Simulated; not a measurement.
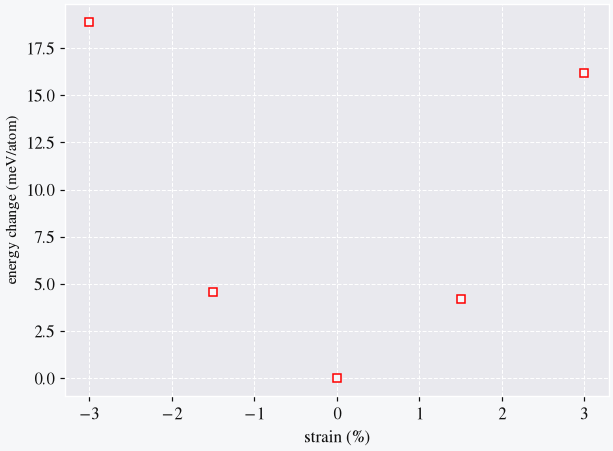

Plotted: energy change against strain.

Calculation: energy, stress and cell of a relaxed crystal along a series of strains, atoms and what the cell freedom names relaxed within the symmetry; stress is positive in compression; plane waves with PAW datasets, Γ-centred k mesh; energies extrapolated to zero smearing. Level: r2SCAN, no spin polarisation.

**For which of these solids was it computed?**
A. BN, Fmm2 (No. 42), 9.4 Å³/atom, strain kind isotropic
B. TaN, P6_3mc (No. 186), 12.9 Å³/atom, strain kind clamped c
C. AlGa₃N₄, P-43m (No. 215), 11.1 Å³/atom, strain kind biaxial ab

C, AlGa₃N₄: energy change from 0.00 meV/atom to 18.89 meV/atom. The others give: TaN, energy change from 0.00 meV/atom to 48.34 meV/atom; BN, energy change from 0 meV/atom to 143 meV/atom.

Run times: 19 timed runs behind this (inputs of 4 to 8 atoms) took 13 s to 3.1 min of wall time each (median 1.9 min), on 1 to 2 threads of various AMD EPYC and Intel Xeon processors. The hosts were shared, and the program was a development build.
